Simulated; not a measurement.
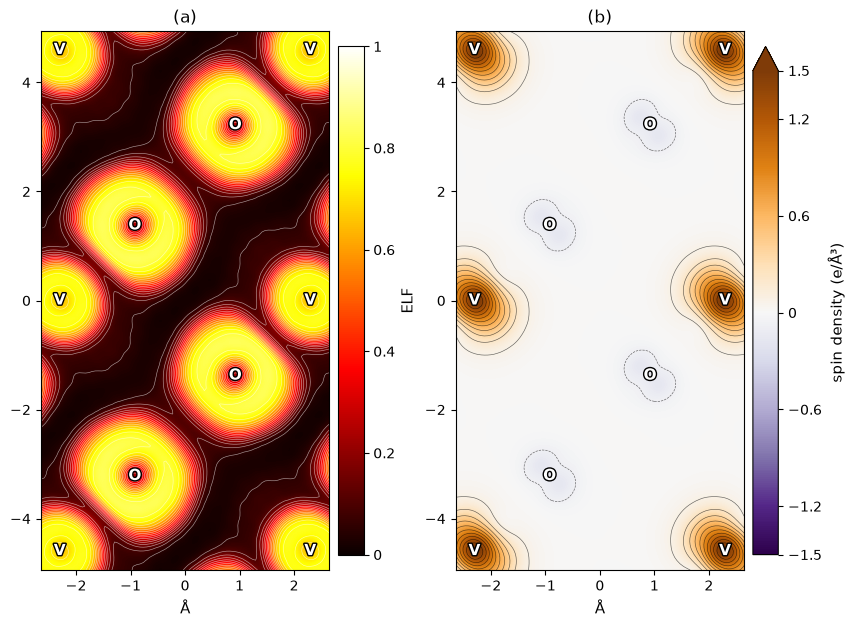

VO$_{2}$. (a) electron localisation function; (b) spin density on the (001) plane of the conventional cell.

Space group P4₂/mnm; a structure from a database of computed crystals, not necessarily the ambient phase; computed pressure about −29 GPa in this cell; spin-polarised.

These are results of Kohn-Sham DFT of a periodic cell, PBEsol with D3(BJ), built-in PAW, not measurements.

> Read the bonding off the picture.

The section cuts through V and O sites.
V–O (1.95 Å): the ELF peaks at about 0.85 in the valence shell of O, 0.6 Å from its nucleus, and is about 0.20 at the midpoint; no localised pair shows between them.
The features right at V lie inside the PAW spheres, where the map follows smoothed inner orbitals and isn't to be read closely.
The spin density sits on V: +0.9 μB (×2) in one cell of 6 atoms, with smaller moments on O (up to −0.08 μB): parallel moments (a ferromagnetic arrangement) in this solution. The cell of the calculation (6 atoms) carries 2.0 μB of net spin moment.

> Does the calculation give a band gap?

It has no gap at the Fermi level in this calculation; for some compounds with open d or f shells that is a failure of the functional, or of the magnetic order tried, and not a property.

Run time: the PBEsol+D3(BJ) single point behind this (6 atoms in its input) took 11 s of wall time on 2 threads of Arm Neoverse V1, with a peak memory of 0.47 GiB. Command: `dft run input.yaml --threads 2 --pin off --max-ram 5120MiB --backend cpu --events-out ev --progress --plain --runs-dir out`. The host was shared, and the program was a development build.
